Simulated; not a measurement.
**Single-point calculation, with input and output: InTe**

- system: InTe (I4/mcm, 8 atoms in the cell)
- method: DFT PBE+D3(BJ), scalar-relativistic, plane waves, PAW, no spin polarisation

The structure derives from a Materials Project entry. Figures and captions count atoms from 1; the log counts them from 0 in places.

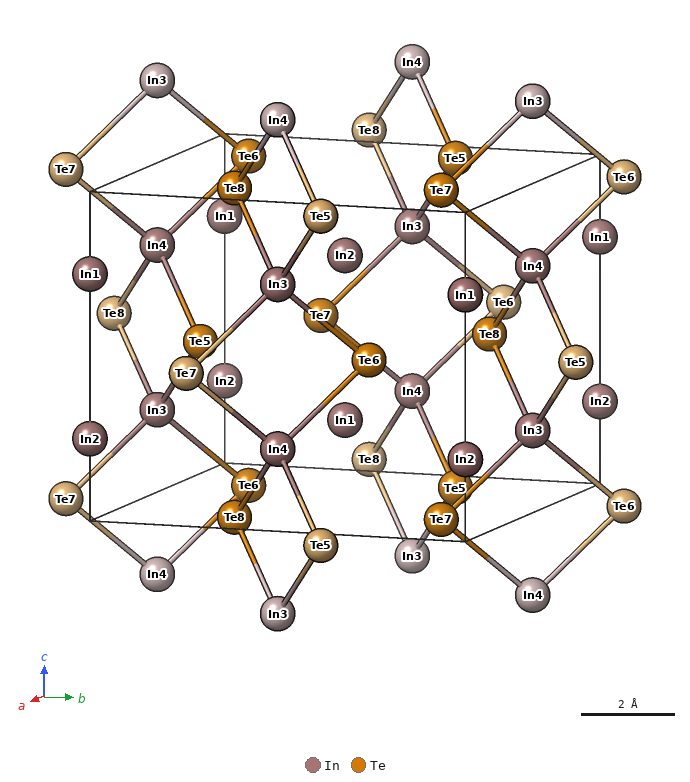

Fig. 1: The structure as given in the input (ball-and-stick view of the cell 2 times as large as that of the calculation, set on its symmetry axes, seen slightly off an axis; neighbours outside the cell are drawn fainter; atoms are numbered from 1 in the order of the input).

## The input
```yaml
crystal:
  lattice:
    - [-4.30882493, 4.30882493, 3.60053975]
    - [4.30882493, -4.30882493, 3.60053975]
    - [4.30882493, 4.30882493, -3.60053975]
  atoms:
    - { symbol: In, position: [0.75, 0.75, 0.0] }
    - { symbol: In, position: [0.25, 0.25, 0.0] }
    - { symbol: In, position: [0.25, 0.75, 0.5] }
    - { symbol: In, position: [0.75, 0.25, 0.5] }
    - { symbol: Te, position: [0.67917624, 0.17917625, 0.85835249] }
    - { symbol: Te, position: [0.17917625, 0.32082375, 0.5] }
    - { symbol: Te, position: [0.82082376, 0.67917624, 0.5] }
    - { symbol: Te, position: [0.32082375, 0.82082376, 0.14164751] }
basis:
  ecutwfc: 420
kpoints:
  mp_grid: { grid: [4, 4, 4] }
hamiltonian:
  xc: pbe
  dispersion: d3bj
scf:
  occupations: { method: gaussian, width: 0.1 }
output:
  forces: true
  stress: true
  eigenvalues: true
```

Hardware: 2 threads of Arm Neoverse V2, 24 GiB of memory available, shared host.

Command:
```bash
dft run input.yaml --threads 2 --pin off --max-ram 5120MiB --backend cpu --events-out ev --progress --plain --runs-dir out
```

## Output
```
Engine: dft, aarch64-unknown-linux-gnu
Pseudopotentials: kind: paw
Pseudopotential: In, paw, valence charge 13, recommended cutoff 420 eV (normal), In.paw
Pseudopotential: Te, paw, valence charge 16, recommended cutoff 420 eV (normal), Te.paw
Functional definition: PBE
  parameter kappa = 0.804
  parameter beta = 0.06672455060314922
  exchange = pbe_x(kappa = kappa, mu = beta*pi^2/3)
  correlation = pbe_c(beta = beta)
Crystal: 8 atoms, lattice volume = 267.390 Å³
Basis set: ecut = 420 eV, 5233 PW (Γ), exchange–correlation on 96×96×96 points (8 copies of the dense FFT grid, shifted against one another)
Bands: 70, of which v1, the nominal top of the filled ones, is band 58 counted from 1 (57 counted from 0)
Symmetry: 16 space group operations
Space group: I4/mcm (ITA 140), of the structure as read, at distance tolerance 6.4e-5 Å
k-points: 13 of 64
Non-local potential: In, projectors of the file, l = 0: 2, l = 1: 2, l = 2: 2, l = 3: 2
Non-local potential: Te, projectors of the file, l = 0: 2, l = 1: 2, l = 2: 2, l = 3: 2
PAW form: soft (Blöchl's): semilocal exchange-correlation on the pseudo side does not see the compensation charge
PAW one-centre angular grid: In, 590 points (default); XC on 64 Gauss nodes
PAW one-centre angular grid: Te, 590 points (default); XC on 64 Gauss nodes
Initial density: superposition of atomic densities (neutral atoms: chi_scale 0, normalization atom), corrected by the library's trained network
Initial wavefunctions: pseudopotential atomic-orbital guess
Functional: x = pbe(κ = 0.804, μ = 0.2195149727645171), c = pbe(β = 0.06672455060314922)
SCF iter   1: F=—  HF=-50316.376416 eV  |F-HF|=—  |Δ(HF+E_count)|=         —  Δρ=1.18e-3  dr2=3.22e-3  ethr=1.77e-3  ⟨swp⟩=7.6  Hψ=3682  notcnv=0
preconditioner: auto → Kerker (q_TF=auto, 2.374 Å⁻¹)  [metal: Δε(μ)=0.055 eV  Ē_g=12.899 eV  σ=0.100 eV  W_gap=0.30  n_scr=70 (ndim 8)  ℏωp=19.8 eV  f_vac=0.000  D(μ)=0.33/eV (n_scr^D=0)]
SCF iter   2: F=—  HF=-50316.370704 eV  |F-HF|=—  |Δ(HF+E_count)|=   5.71e-3  Δρ=6.68e-4  dr2=1.42e-3  ethr=2.78e-6  ⟨swp⟩=2.0  Hψ=1808  notcnv=0
SCF iter   3: F=—  HF=-50316.370944 eV  |F-HF|=—  |Δ(HF+E_count)|=   2.40e-4  Δρ=3.67e-4  dr2=5.19e-4  ethr=1.22e-6  ⟨swp⟩=2.7  Hψ=1313  notcnv=0
SCF iter   4: F=—  HF=-50316.371148 eV  |F-HF|=—  |Δ(HF+E_count)|=   2.04e-4  Δρ=1.51e-4  dr2=5.64e-5  ethr=4.48e-7  ⟨swp⟩=2.0  Hψ=1339  notcnv=0
SCF iter   5: F=—  HF=-50316.371224 eV  |F-HF|=—  |Δ(HF+E_count)|=   7.60e-5  Δρ=5.03e-5  dr2=7.19e-6  ethr=4.86e-8  ⟨swp⟩=2.0  Hψ=1520  notcnv=0
SCF iter   6: F=—  HF=-50316.371225 eV  |F-HF|=—  |Δ(HF+E_count)|=   5.70e-7  Δρ=1.70e-5  dr2=7.02e-7  ethr=6.20e-9  ⟨swp⟩=2.0  Hψ=1339  notcnv=0
SCF iter   7: F=—  HF=-50316.371225 eV  |F-HF|=—  |Δ(HF+E_count)|=   1.15e-7  Δρ=9.09e-6  dr2=1.49e-7  ethr=6.06e-10  ⟨swp⟩=2.0  Hψ=1323  notcnv=0
SCF iter   8: F=-50316.371225 eV  HF=-50316.371225 eV  |F-HF|=5.45e-9  |Δ(HF+E_count)|=   2.41e-8  Δρ=2.11e-6  dr2=9.12e-9  ethr=8.62e-11  ⟨swp⟩=9.4  Hψ=3791  notcnv=0
WARN: dispersion: an atom stands within reach of a switch of its C6 between two reference coordination numbers of its element: through that C6 alone, e_disp changes by 0.025 eV or more while the distances to its neighbours run over a stretch of 0.05 Å that contains this geometry (sites counted from 0 in the run's list of atoms or, in a supercell that it derives, in that cell's: here a list of 8) — site 0 (In): coordination number 2.497 (about 2.11 to 2.88 with every neighbour 0.05 Å farther or nearer), switch near 2.437 between the references 2.935 (weight 0.62) and 1.938 (weight 0.38), e_disp changing by some 0.07 eV; site 1 (In): coordination number 2.497 (about 2.11 to 2.88 with every neighbour 0.05 Å farther or nearer), switch near 2.437 between the references 2.935 (weight 0.62) and 1.938 (weight 0.38), e_disp changing by some 0.07 eV; some 0.13 eV in sum. This is how the published method behaves, and the energy and the forces stay consistent. Where you compare this geometry's total energy with another's, compare their components.e_disp too, and, where the geometries are yours to choose, keep both on one side of the switch, which a site's coordination number tells: a relaxation that ends in reach of it can search the other side under relax.adjacent_minimum: search, except where no move that the cell, the constraints and the symmetry allow carries the atom there
SCF 1 converged in 8 iterations: F = -50316.371225 eV  dr2 = 9.12e-9
  greatest PAW one-centre occupation: 0.998 electrons in one spin orbital (limit 2), on the Te atom at site 6 (counted from 0), in its partial waves of l = 2
SCF converged after 8 iterations
Free energy (F): -50316.371225 eV
Harris-Foulkes:  -50316.371225 eV  (|F-HF|=5.45e-9)
Internal energy: -50316.369524 eV  (E = F + TS)
E sigma→0 (E₀):  -50316.370375 eV
Entropy (-TS):   -0.001700 eV (-0.213 meV/atom)
Fermi energy:    8.089255 eV
--- Per-component energies (eV) ---
  E_band       = -1298.776593
  E_kinetic    = 1683.226155
  E_local      = -10295.414091  (includes V_loc(G=0)·N_el)
  E_nonlocal   = 226.031802
  E_hartree    = 5309.029327
  E_xc         = -1358.360849
  E_vxc        = -812.494118  (∫ρ·V_xc dr)
  E_paw        = -35259.645695  (= ΣΔE_a)
  E_vpaw       = -2718.193617  (= ΣTr[D̂ρ^β])
  E_aug_tail   = -0.000645  (compensation charges beyond the density's cutoff)
  E_ewald      = -10618.381644
  E_disp       = -2.853884  (pairwise vdW)
  E_smearing   = -0.001700  (= −TS)
  E_closure    = 0.000000  (closes the sum)
  Σ components = -50316.371225   (vs F -50316.371225, Δ=0.00e0)
--- Forces (eV/Å), atoms counted from 1 ---
  atom   1  In     0.00000000    -0.00000000     0.00000000
  atom   2  In     0.00000000     0.00000000     0.00000000
  atom   3  In     0.00000000     0.00000000     0.00000000
  atom   4  In     0.00000000     0.00000000     0.00000000
  atom   5  Te     0.08245407     0.08245407     0.00000000
  atom   6  Te    -0.08245407     0.08245407     0.00000000
  atom   7  Te     0.08245407    -0.08245407     0.00000000
  atom   8  Te    -0.08245407    -0.08245407     0.00000000
  max |Σ_I F_I| component: 1.39e-17 eV/Å
--- Stress (GPa, compression-positive) ---
        0.916665      -0.000000      -0.000000
       -0.000000       0.916665      -0.000000
       -0.000000      -0.000000       1.735064
  P = ⅓ Tr σ = 1.1895 GPa (11.895 kbar)
--- Band table (eV; the first three rows and the last of 13) ---
  k-point 0: bands = ["-28.7147", "-28.7147", "-28.7138", "-28.7131", "-28.7090", "-28.7085", "-28.7073", "-28.7073", "-28.6388", "-28.6383", "-28.6378", "-28.6378", "-28.6172", "-28.6170", "-28.6170", "-28.6164", "-28.6041", "-28.6040", "-28.6029", "-28.6029", "-7.0592", "-7.0592", "-6.9999", "-6.9806", "-6.9110", "-6.8990", "-6.8990", "-6.8733", "-6.8610", "-6.8018", "-6.5405", "-6.4795", "-6.4795", "-6.4504", "-6.4396", "-6.4352", "-6.4342", "-6.4149", "-6.4149", "-6.3786", "-3.9778", "-2.7743", "-2.4347", "-2.4347", "2.2662", "2.5846", "3.7306", "4.0740", "4.1797", "4.1797", "4.3564", "4.3564", "4.5560", "4.9122", "6.5468", "6.5468", "6.8922", "7.0104", "9.4617", "10.1940", "10.4875", "10.9751", "10.9751", "11.7279", "11.7279", "12.6097", "12.6097", "12.6598", "12.7574", "12.7574"]
  k-point 1: bands = ["-28.7148", "-28.7147", "-28.7136", "-28.7132", "-28.7088", "-28.7085", "-28.7075", "-28.7073", "-28.6387", "-28.6384", "-28.6378", "-28.6378", "-28.6171", "-28.6170", "-28.6170", "-28.6165", "-28.6041", "-28.6039", "-28.6030", "-28.6029", "-7.0589", "-7.0574", "-6.9999", "-6.9773", "-6.9119", "-6.8992", "-6.8990", "-6.8728", "-6.8607", "-6.8017", "-6.5402", "-6.4804", "-6.4778", "-6.4491", "-6.4412", "-6.4357", "-6.4342", "-6.4152", "-6.4149", "-6.3792", "-3.8459", "-2.8399", "-2.5983", "-2.4453", "2.2132", "2.3473", "3.3663", "3.6667", "4.0109", "4.3648", "4.8279", "5.2593", "5.3192", "5.3928", "5.9450", "6.8536", "7.0071", "7.1086", "9.0871", "9.4520", "9.7147", "10.6050", "10.9174", "11.3226", "11.5584", "11.9488", "12.1935", "12.4028", "12.8099", "12.9762"]
  k-point 2: bands = ["-28.7149", "-28.7147", "-28.7134", "-28.7133", "-28.7087", "-28.7082", "-28.7079", "-28.7073", "-28.6386", "-28.6385", "-28.6378", "-28.6378", "-28.6170", "-28.6169", "-28.6169", "-28.6168", "-28.6040", "-28.6037", "-28.6032", "-28.6029", "-7.0586", "-7.0555", "-6.9999", "-6.9740", "-6.9128", "-6.8994", "-6.8990", "-6.8722", "-6.8603", "-6.8016", "-6.5400", "-6.4812", "-6.4760", "-6.4478", "-6.4429", "-6.4364", "-6.4343", "-6.4154", "-6.4149", "-6.3797", "-3.6478", "-3.0028", "-2.7312", "-2.4558", "2.1804", "2.5316", "2.5750", "3.4401", "4.3633", "4.5854", "5.0554", "6.0186", "6.0624", "6.0726", "6.0964", "6.5408", "6.6111", "7.1544", "8.8437", "9.0521", "9.4642", "9.6095", "9.7764", "10.7609", "11.7518", "12.2937", "12.3720", "12.3885", "12.4579", "12.5838"]
  k-point 12: bands = ["-28.7150", "-28.7147", "-28.7133", "-28.7133", "-28.7082", "-28.7082", "-28.7080", "-28.7078", "-28.6385", "-28.6385", "-28.6379", "-28.6377", "-28.6172", "-28.6169", "-28.6169", "-28.6166", "-28.6037", "-28.6037", "-28.6033", "-28.6031", "-7.0556", "-7.0556", "-7.0000", "-6.9677", "-6.9151", "-6.8995", "-6.8995", "-6.8734", "-6.8614", "-6.8025", "-6.5392", "-6.4760", "-6.4760", "-6.4459", "-6.4437", "-6.4370", "-6.4323", "-6.4153", "-6.4153", "-6.3801", "-3.2484", "-2.9508", "-2.9508", "-2.8200", "1.6988", "1.8846", "2.3071", "4.9767", "5.0278", "5.5141", "5.5761", "5.5761", "5.9032", "5.9032", "6.3501", "6.3501", "7.0078", "8.0668", "8.1123", "9.2143", "9.9941", "9.9941", "10.0353", "10.0353", "10.4045", "10.7080", "11.1775", "11.1775", "12.0527", "12.7058"]
```

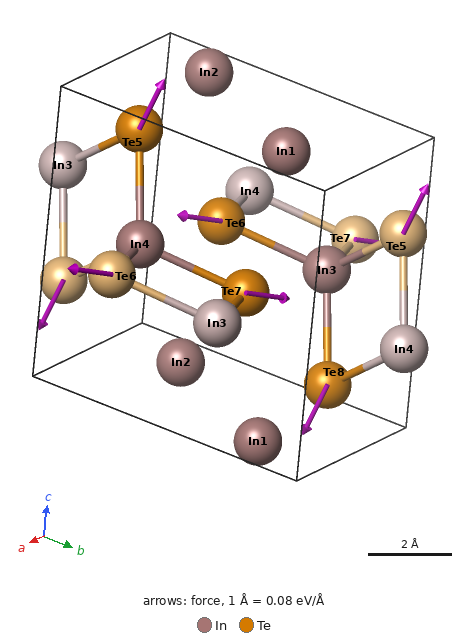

Fig. 2: Forces on the atoms as pink arrows (ball-and-stick view of the cell of the calculation, seen slightly off an axis; neighbours outside the cell are drawn fainter; atoms are numbered from 1 in the order of the input). The largest act on all 4 Te atoms (0.12 eV/Å). The geometry is not a stationary point of this energy.

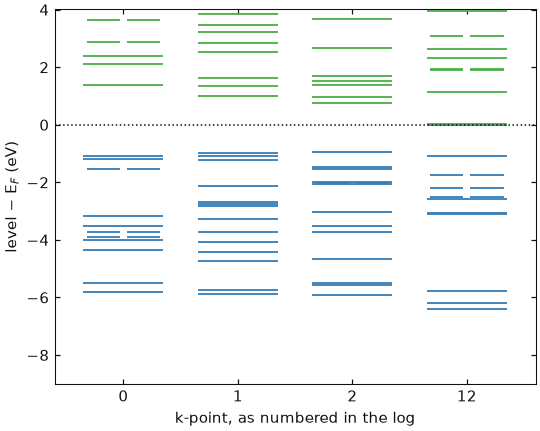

Fig. 3: Kohn–Sham levels near the Fermi level (dotted) at the few k-points that the log prints; levels within 0.02 eV of each other stand side by side. Among these points the highest filled and lowest empty levels are 0.05 eV apart, which is the gap on the mesh.

## Summary

| quantity | value |
| --- | --- |
| outcome | converged |
| space group (tolerance 0.01 Å) | I4/mcm (140) |
| electrons treated | 116 |
| free energy | −50316.3712 eV |
| Fermi energy | 8.089 eV |
| gap on the k-point mesh | 0.05 eV |
| pressure | 1.19 GPa |
| largest force (length of the vector) | 0.117 eV/Å |
| wall time | 7.2 s (CPU time 14 s) |
| peak memory | 0.66 GiB |
